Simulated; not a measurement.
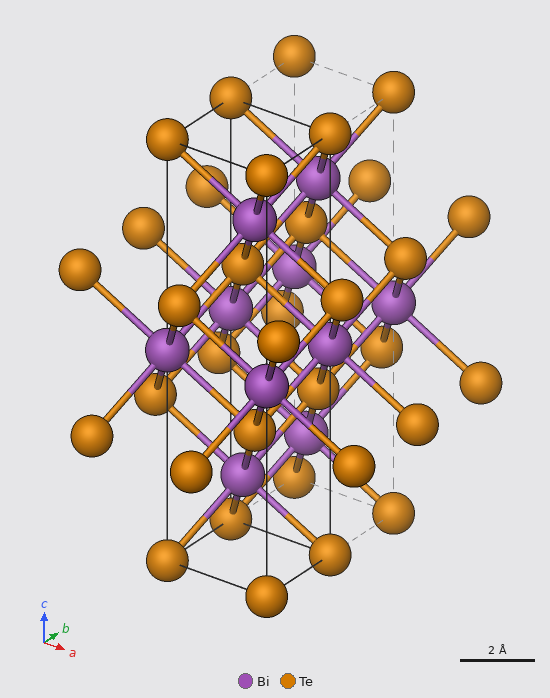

Drawn in the ball-and-stick manner and seen slightly off an axis. The structure is repeated 1×2×1 times; solid lines mark one conventional unit cell. Some neighbours outside the box are added.

It has the composition BiTe. The lattice is rhombohedral (trigonal R) and the space group R-3m (No. 166). It has 6 atoms to the cell (3 Bi, 3 Te). Around each Bi lie six Te in an octahedral arrangement at about 3.2 Å. The coordination shell of Te holds six Bi in an octahedral arrangement at about 3.2 Å. The bonds build a three-dimensional framework.

The model was built from a structure listed in the Materials Project. The cell was then strained or its atoms displaced on purpose. It was run through an electronic-structure code as a DFT input.

A run of the r2SCAN single point behind this (2 atoms in its input) took 72 s on one thread of Intel Xeon at 2.5 GHz (Skylake/Cascade Lake), with a peak memory of 0.75 GiB. The host was shared, and the program was a development build.
